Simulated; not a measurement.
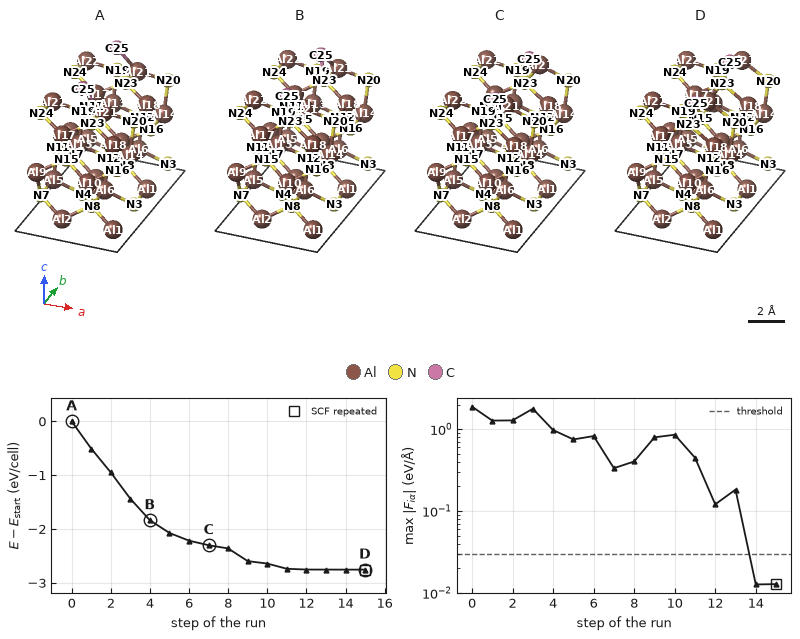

Frames of a constrained relaxation of a slab of composition Al12CN12 (cut from the P6_3mc phase), marked on the history of the run. A ball-and-stick model of the 1 × 2 repeat of the cell, outlined in the plane, without the vacuum (origin shifted), seen from a free direction.

Case: C put at a hollow Al-N-Al site. The slab is the (1 0 0) face of AlN with C on it. 12 atoms are held fixed.

These are results of DFT PBE+D3(BJ), scalar-relativistic, plane waves, PAW, not measurements. Set-up: plane-wave cutoff 420 eV; k-point mesh 5 × 6 × 1; occupations gaussian; smearing width 0.05 eV; collinear spin; dipole correction; atoms relaxed in a fixed cell; force threshold 0.03 eV/Å; at most 70 steps.

**Describe the path.**

C25 moves most: 1.25 Å at 73° to the normal (−c side). Largest moves by element: C 1.25 Å, Al 0.75 Å, N 0.56 Å. The lattice vectors keep their values. Among the contacts that change: Al21–N23 3.229 → 2.059 Å, Al21–N23 (another image) 1.770 → 2.923 Å, N23–C25 2.118 → 1.379 Å, Al17–N23 1.834 → 1.955 Å. New bonds form, among them: Al21–N23 (another periodic image) (3.23 → 2.06 Å), N23–C25 (2.12 → 1.38 Å). Bonds break, among them: Al21–N23 (1.77 → 2.92 Å). Bond angles that change, for instance: N20–Al21–C25 146.3° → 105.9°, Al17–N19–Al21 113.2° → 93.2°, N19–Al21–C25 86.8° → 105.9°. The energy falls by 2.752 eV per cell of the calculation in 14 accepted moves (15 points after the start). Largest force component: 1.9 eV/Å at the start, 0.013 eV/Å at the end. 1 step only repeated the SCF at the same geometry. From step 0 to 4: C25 moves most (0.71 Å), energy −1.836 eV per cell of the calculation. From step 4 to 7: C25 moves most (0.57 Å), energy −0.463 eV per cell of the calculation. From step 7 to 15: N23 moves most (0.44 Å), energy −0.453 eV per cell of the calculation.

```json
{"step": "0", "E − E(0), meV/atom": "0.00", "largest force component, eV/Å": "1.8871", "note": ""}
{"step": "1", "E − E(0), meV/atom": "-20.21", "largest force component, eV/Å": "1.2744", "note": ""}
{"step": "2", "E − E(0), meV/atom": "-37.92", "largest force component, eV/Å": "1.2811", "note": ""}
{"step": "3", "E − E(0), meV/atom": "-57.48", "largest force component, eV/Å": "1.7780", "note": ""}
{"step": "4", "E − E(0), meV/atom": "-73.42", "largest force component, eV/Å": "0.9771", "note": ""}
{"step": "5", "E − E(0), meV/atom": "-82.87", "largest force component, eV/Å": "0.7508", "note": ""}
{"step": "6", "E − E(0), meV/atom": "-88.58", "largest force component, eV/Å": "0.8239", "note": ""}
{"step": "7", "E − E(0), meV/atom": "-91.96", "largest force component, eV/Å": "0.3342", "note": ""}
{"step": "8", "E − E(0), meV/atom": "-94.36", "largest force component, eV/Å": "0.4037", "note": ""}
{"step": "9", "E − E(0), meV/atom": "-103.77", "largest force component, eV/Å": "0.7957", "note": ""}
{"step": "10", "E − E(0), meV/atom": "-105.58", "largest force component, eV/Å": "0.8559", "note": ""}
{"step": "11", "E − E(0), meV/atom": "-109.46", "largest force component, eV/Å": "0.4492", "note": ""}
{"step": "12", "E − E(0), meV/atom": "-110.04", "largest force component, eV/Å": "0.1209", "note": ""}
{"step": "13", "E − E(0), meV/atom": "-110.06", "largest force component, eV/Å": "0.1830", "note": ""}
{"step": "14", "E − E(0), meV/atom": "-110.09", "largest force component, eV/Å": "0.0127", "note": ""}
{"step": "15", "E − E(0), meV/atom": "-110.09", "largest force component, eV/Å": "0.0128", "note": "same geometry, SCF repeated"}
```

Limits of the set-up: the periodic images lie only 5.0 Å apart, so the values are limited by the cell's size.

The PBE+D3(BJ) relaxation behind this (25 atoms in its input) took 7.7 min of wall time on 4 threads of AMD EPYC 9R45 (Zen 5), with a peak memory of 2.6 GiB. Launch command: `dft run input.yaml --threads 4 --pin off --max-ram 10240MiB --backend cpu --events-out ev --progress --plain --runs-dir out`. The host was shared, and the program was a development build.
